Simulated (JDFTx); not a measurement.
## Band-structure run of AlAs

AlAs (F-43m, 2 atoms in the cell), computed with Kohn-Sham DFT of a periodic cell, PBE, PseudoDojo-SR-PBE-0.5-standard, no spin polarisation (JDFTx 1.7.0 (patched build)).

The structure derives from an entry of the Crystallography Open Database.

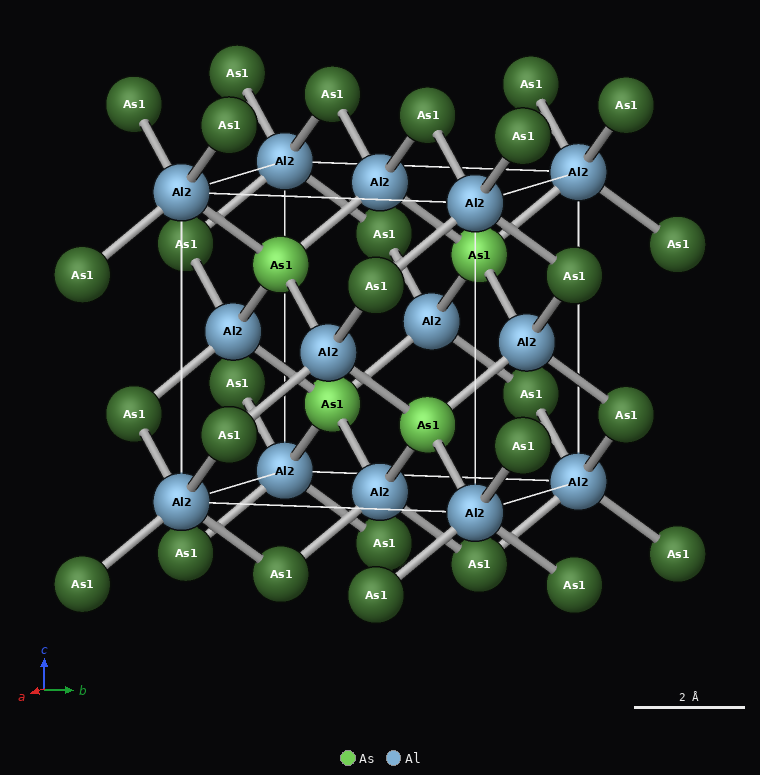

*The structure as given in the input (ball-and-stick view of the cell 4 times as large as that of the calculation, set on its symmetry axes, seen slightly off an axis; neighbours outside the cell are drawn fainter; atoms are numbered from 1 in the order of the input).*

Near neighbours in the crystal (not all of them lie inside the picture): As has 4 Al at 2.45 Å; Al has 4 As at 2.45 Å.

**Input**
```
include AlAs.lattice
coords-type Lattice
include AlAs.ionpos

ion-species pseudo/As.upf
ion-species pseudo/Al.upf
elec-cutoff 42 336
elec-ex-corr gga-PBE
elec-smearing Fermi 0.0018374661
elec-n-bands 15
electronic-minimize nIterations 30 energyDiffThreshold 1e-06
davidson-band-ratio 1.3
forces-output-coords Cartesian
include path.kpoints
symmetries none
fix-electron-density run.$VAR

dump-name bands.$VAR
dump End Ecomponents EigStats BandEigs Kpoints Forces
```

**File AlAs.lattice**
```
lattice \
    0.0000000000     5.3486808231     5.3486808231 \
    5.3486808231     0.0000000000     5.3486808231 \
    5.3486808231     5.3486808231     0.0000000000
```

**File AlAs.ionpos**
```
ion As     0.7500000000     0.7500000000     0.7500000000 1
ion Al     0.0000000000     0.0000000000     0.0000000000 1
```

**File path.kpoints**
```
kpoint +0.0000000000 +0.0000000000 +0.0000000000 0.020000000000
kpoint +0.0714285714 +0.0000000000 +0.0714285714 0.020000000000
kpoint +0.1428571429 +0.0000000000 +0.1428571429 0.020000000000
kpoint +0.2142857143 +0.0000000000 +0.2142857143 0.020000000000
kpoint +0.2857142857 +0.0000000000 +0.2857142857 0.020000000000
kpoint +0.3571428571 +0.0000000000 +0.3571428571 0.020000000000
kpoint +0.4285714286 +0.0000000000 +0.4285714286 0.020000000000
kpoint +0.5000000000 +0.0000000000 +0.5000000000 0.020000000000
kpoint +0.5000000000 +0.0833333333 +0.5833333333 0.020000000000
kpoint +0.5000000000 +0.1666666667 +0.6666666667 0.020000000000
kpoint +0.5000000000 +0.2500000000 +0.7500000000 0.020000000000
kpoint +0.4375000000 +0.3125000000 +0.7500000000 0.020000000000
kpoint +0.3750000000 +0.3750000000 +0.7500000000 0.020000000000
kpoint +0.3281250000 +0.3281250000 +0.6562500000 0.020000000000
kpoint +0.2812500000 +0.2812500000 +0.5625000000 0.020000000000
kpoint +0.2343750000 +0.2343750000 +0.4687500000 0.020000000000
kpoint +0.1875000000 +0.1875000000 +0.3750000000 0.020000000000
kpoint +0.1406250000 +0.1406250000 +0.2812500000 0.020000000000
kpoint +0.0937500000 +0.0937500000 +0.1875000000 0.020000000000
kpoint +0.0468750000 +0.0468750000 +0.0937500000 0.020000000000
kpoint +0.0000000000 +0.0000000000 +0.0000000000 0.020000000000
kpoint +0.0833333333 +0.0833333333 +0.0833333333 0.020000000000
kpoint +0.1666666667 +0.1666666667 +0.1666666667 0.020000000000
kpoint +0.2500000000 +0.2500000000 +0.2500000000 0.020000000000
kpoint +0.3333333333 +0.3333333333 +0.3333333333 0.020000000000
kpoint +0.4166666667 +0.4166666667 +0.4166666667 0.020000000000
kpoint +0.5000000000 +0.5000000000 +0.5000000000 0.020000000000
kpoint +0.5250000000 +0.4500000000 +0.5250000000 0.020000000000
kpoint +0.5500000000 +0.4000000000 +0.5500000000 0.020000000000
kpoint +0.5750000000 +0.3500000000 +0.5750000000 0.020000000000
kpoint +0.6000000000 +0.3000000000 +0.6000000000 0.020000000000
kpoint +0.6250000000 +0.2500000000 +0.6250000000 0.020000000000
kpoint +0.5625000000 +0.2500000000 +0.6875000000 0.020000000000
kpoint +0.5000000000 +0.2500000000 +0.7500000000 0.020000000000
kpoint +0.5000000000 +0.2916666667 +0.7083333333 0.020000000000
kpoint +0.5000000000 +0.3333333333 +0.6666666667 0.020000000000
kpoint +0.5000000000 +0.3750000000 +0.6250000000 0.020000000000
kpoint +0.5000000000 +0.4166666667 +0.5833333333 0.020000000000
kpoint +0.5000000000 +0.4583333333 +0.5416666667 0.020000000000
kpoint +0.5000000000 +0.5000000000 +0.5000000000 0.020000000000
kpoint +0.4791666667 +0.4791666667 +0.5416666667 0.020000000000
kpoint +0.4583333333 +0.4583333333 +0.5833333333 0.020000000000
kpoint +0.4375000000 +0.4375000000 +0.6250000000 0.020000000000
kpoint +0.4166666667 +0.4166666667 +0.6666666667 0.020000000000
kpoint +0.3958333333 +0.3958333333 +0.7083333333 0.020000000000
kpoint +0.3750000000 +0.3750000000 +0.7500000000 0.020000000000
kpoint +0.6250000000 +0.2500000000 +0.6250000000 0.020000000000
kpoint +0.5833333333 +0.1666666667 +0.5833333333 0.020000000000
kpoint +0.5416666667 +0.0833333333 +0.5416666667 0.020000000000
kpoint +0.5000000000 +0.0000000000 +0.5000000000 0.020000000000
```

Machine: 1 thread of Arm Neoverse V2, 24 GiB of memory available, shared host.

Command:
```bash
jdftx -c 1 -i bands.in -o bands.out
```

**What the program printed**
```
*************** JDFTx 1.7.0 (patched build) ***************

Input parsed successfully to the following command list (including defaults):
[... the input with its defaults ...]

---------- Initializing the Grid ----------
R =
[            0      5.34868      5.34868  ]
[      5.34868            0      5.34868  ]
[      5.34868      5.34868            0  ]
unit cell volume = 306.034
G =
[  -0.587358   0.587358   0.587358  ]
[   0.587358  -0.587358   0.587358  ]
[   0.587358   0.587358  -0.587358  ]
Minimum fftbox size, Smin = [  64  64  64  ]
Chosen fftbox size, S = [  64  64  64  ]

---------- Initializing tighter grid for wavefunction operations ----------
R =
[            0      5.34868      5.34868  ]
[      5.34868            0      5.34868  ]
[      5.34868      5.34868            0  ]
unit cell volume = 306.034
G =
[  -0.587358   0.587358   0.587358  ]
[   0.587358  -0.587358   0.587358  ]
[   0.587358   0.587358  -0.587358  ]
Minimum fftbox size, Smin = [  48  48  48  ]
Chosen fftbox size, S = [  48  48  48  ]

---------- Exchange Correlation functional ----------
Initalized PBE GGA exchange.
Initalized PBE GGA correlation.

---------- Setting up pseudopotentials ----------
Width of ionic core gaussian charges (only for fluid interactions / plotting) set to 0

Reading pseudopotential file 'pseudo/As.upf':
  'As' pseudopotential, 'PBE' functional
  Generated using ONCVPSP code by D. R. Hamann
  15 valence electrons, 3 orbitals, 6 projectors, 1001 radial grid points, with lMax = 2
    3D    l: 2   occupation: 10.0   eigenvalue: -1.493697
    4S    l: 0   occupation:  2.0   eigenvalue: -0.532653
    4P    l: 1   occupation:  3.0   eigenvalue: -0.190913
  Core radius for overlap checks: 1.74 bohrs.

Reading pseudopotential file 'pseudo/Al.upf':
  'Al' pseudopotential, 'PBE' functional
  Generated using ONCVPSP code by D. R. Hamann
  3 valence electrons, 2 orbitals, 6 projectors, 1001 radial grid points, with lMax = 2
    3S    l: 0   occupation:  2.0   eigenvalue: -0.284914
    3P    l: 1   occupation:  1.0   eigenvalue: -0.099668
  Core radius for overlap checks: 1.74 bohrs.

Initialized 2 species with 2 total atoms.

Folded 50 k-points by 1x1x1 to 50 k-points.

---------- Setting up k-points, bands, fillings ----------
No reducable k-points.
Computing the number of bands and number of electrons
Calculating initial fillings.
nElectrons:  18.000000   nBands: 15   nStates: 50

----- Setting up reduced wavefunction bases (one per k-point) -----
average nbasis = 3975.440 , ideal nbasis = 3978.671

---------- Setting up ewald sum ----------
Optimum gaussian width for ewald sums = 2.429278 bohr.
Real space sum over 1331 unit cells with max indices [  5  5  5  ]
Reciprocal space sum over 2197 terms with max indices [  6  6  6  ]

---------- Allocating electronic variables ----------
Reading n from file 'run.n' ... done
Initializing wave functions:  linear combination of atomic orbitals
Note: number of bands (15) exceeds available atomic orbitals (13)

----------- Band structure minimization -------------
Minimization will be done independently for each quantum number.

---- Minimization of quantum number:     0  [ +0.0000000 +0.0000000 +0.0000000 ]  0.040000000 ----
BandDavidson: Iter:   0  Eband: -0.053489809301707
BandDavidson: Iter:   1  Eband: -0.072361080679740  dEband: -1.887127e-02
BandDavidson: Iter:   2  Eband: -0.077088340321747  dEband: -4.727260e-03
BandDavidson: Iter:   3  Eband: -0.078605486542448  dEband: -1.517146e-03
[... 742 lines of inner loops ...]
BandDavidson: Iter:   9  Eband: -0.067058922430759  dEband: -1.299812e-06
BandDavidson: Iter:  10  Eband: -0.067059462071530  dEband: -5.396408e-07
BandDavidson: Converged (dEband<1.000000e-06)
	FillingsUpdate:  mu: +0.266481384  nElectrons: 18.000000

Dumping 'bands.eigStats' ...
	eMin: -1.027493 at state 49 ( [ +0.500000 +0.000000 +0.500000 ] spin 0 )
	HOMO: +0.238882 at state 0 ( [ +0.000000 +0.000000 +0.000000 ] spin 0 )
	mu  : +0.266481
	LUMO: +0.291777 at state 7 ( [ +0.500000 +0.000000 +0.500000 ] spin 0 )
	eMax: +0.704291 at state 7 ( [ +0.500000 +0.000000 +0.500000 ] spin 0 )
	HOMO-LUMO gap: +0.052895
	Optical gap  : +0.075187 at state 0 ( [ +0.000000 +0.000000 +0.000000 ] spin 0 )
Done!
```

**Results in brief**

| quantity | value |
| --- | --- |
| outcome | converged |
| space group (tolerance 0.01 Å) | F-43m (216) |
| electrons treated | 18 |
| gap on the band path | 1.44 eV |
| wall time | 42 s |
| peak memory | 0.12 GiB |
